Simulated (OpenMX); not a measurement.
# A series of single points on PbO

System: PbO (P4/nmm, 4 atoms in the cell).
Method: Kohn-Sham DFT of a periodic cell, PBE, OpenMX 2013 PBE set, no spin polarisation (OpenMX 3.8.5).

The 7 runs differ only in the geometry, by an even scaling of the cell at fixed fractional positions. The structure derives from an entry of the Crystallography Open Database.

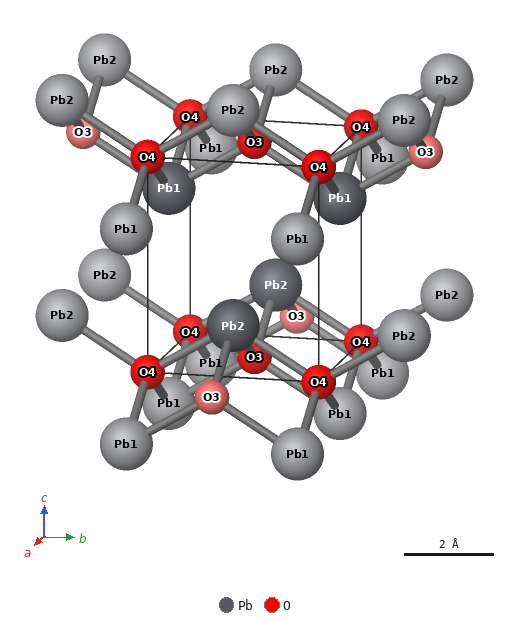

Figure 1. The structure of run 4 (ball-and-stick view of the cell of the calculation, seen slightly off an axis; neighbours outside the cell are drawn fainter; atoms are numbered from 1 in the order of the input). An atom can appear more than once, as a periodic image.

## Input of run 4
```
System.CurrrentDirectory             ./
System.Name                          PbO
DATA.PATH                            ./DFT_DATA13
level.of.stdout                      1
level.of.fileout                     1
Species.Number                       2
<Definition.of.Atomic.Species
  Pb  Pb8.0-s3p2d2f1         Pb_PBE13
  O   O6.0-s2p2d1            O_PBE13
Definition.of.Atomic.Species>

Atoms.Number                         4
Atoms.SpeciesAndCoordinates.Unit     FRAC
<Atoms.SpeciesAndCoordinates
    1  Pb    0.5000000000    0.0000000000    0.7600000000   7.000  7.000
    2  Pb    0.0000000000    0.5000000000    0.2400000000   7.000  7.000
    3  O     0.5000000000    0.5000000000    0.0000000000   3.000  3.000
    4  O     0.0000000000    0.0000000000    0.0000000000   3.000  3.000
Atoms.SpeciesAndCoordinates>

Atoms.UnitVectors.Unit               Ang
<Atoms.UnitVectors
     3.9900000000    0.0000000000    0.0000000000
     0.0000000000    3.9900000000    0.0000000000
     0.0000000000    0.0000000000    5.0100000000
Atoms.UnitVectors>

scf.XcType                           GGA-PBE
scf.SpinPolarization                 off
scf.ElectronicTemperature            580.226
scf.energycutoff                     500.0
scf.maxIter                          100
scf.EigenvalueSolver                 band
scf.Kgrid                            7 7 7
scf.Mixing.Type                      rmm-diisk
scf.Init.Mixing.Weight               0.05
scf.Min.Mixing.Weight                0.001
scf.Max.Mixing.Weight                0.3
scf.Mixing.History                   25
scf.Mixing.StartPulay                8
scf.criterion                        1.0e-8
scf.stress.tensor                    on
MD.Type                              nomd
```

Command:
```bash
openmx PbO.dat -nt 1 > PbO.std
```

Run 3 has the same physical settings and fractional positions; its lattice vectors (Å) are:
```
   3.963221    0.000000    0.000000
   0.000000    3.963221    0.000000
   0.000000    0.000000    4.976375
```

## Results, with one run withheld

```tsv
run	volume per atom (Å³)	free energy per atom, from the lowest run given (meV)	gap on the mesh (eV)
1	18.744	67.35	1.19
2	19.142	43.97	1.23
3	19.541	?	?
4	19.940	13.33	1.31
5	20.339	5.01	1.34
6	20.738	0.69	1.37
7	21.136	0.00	1.39
```

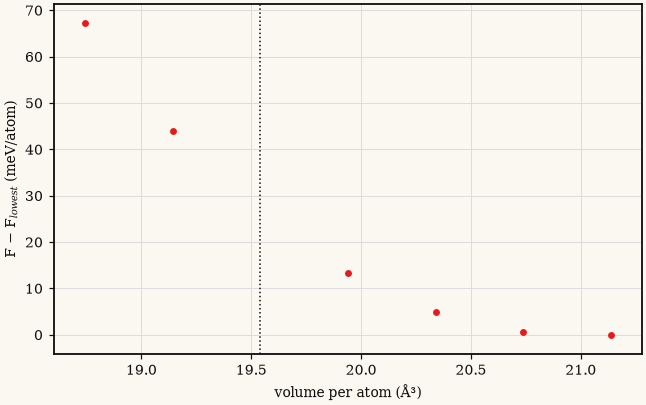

Figure 2. Free energy per atom of the runs given; the dotted line marks run 3.

Fit the runs given and predict run 3.

A cubic polynomial in V^(−2/3) (the Birch–Murnaghan form), fitted to the 6 runs given, misses them by at most 0.01 meV per atom. With x = V^(−2/3) − 0.13583 Å⁻², it reads F = 12.402 + 5575.8 x + 6.2742e+05 x² + 1.779e+06 x³ (meV per atom). At run 3 it gives 26.14 meV per atom, and the run itself gives 26.16. The fit has its minimum at 21.019 Å³ per atom, where V d²F/dV² gives 70.5 GPa. Cell shape and fractional positions are held, so this is the stiffness under even scaling; the relaxed bulk modulus wasn't computed and can be far lower in a crystal of layers, chains or molecules like this one. The gap on the mesh goes, without turning, from 1.19 eV in run 1 to 1.39 eV in run 7; run 3 has 1.27 eV. These are gaps of this functional on this mesh, which can miss the band edges; they aren't the measured gap.

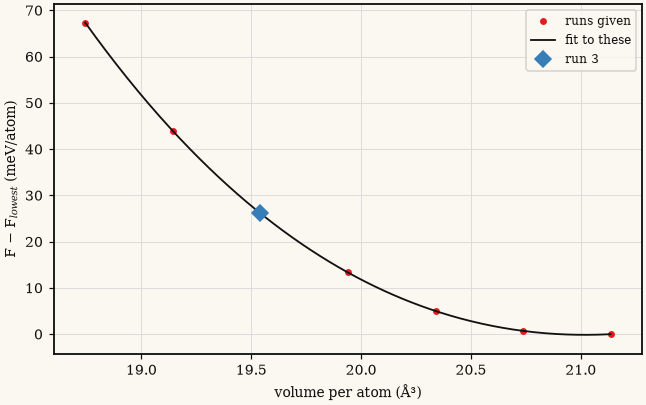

Figure 3. The fit and the withheld run.

## Some lines of the output (run 3)
```
[...]
  Cell_Volume =    527.480124775338 (Bohr^3)
        Total energy (Hartree) at MD = 1
   kloop=0
   kloop=1
   kloop=171
```

Notes: Points of doubt noted for this run: few d functions beyond semicore. Spin–orbit coupling is left out, which matters for Pb. With a small basis of atomic orbitals these values can differ much from converged plane-wave results.

Run times: 7 timed runs behind this (PBE single point; inputs of 4 atoms) took 4 to 4.9 min of wall time each (median 4.5 min), on one thread of Arm Neoverse V1 or Arm Neoverse V2. The hosts were shared with other jobs.
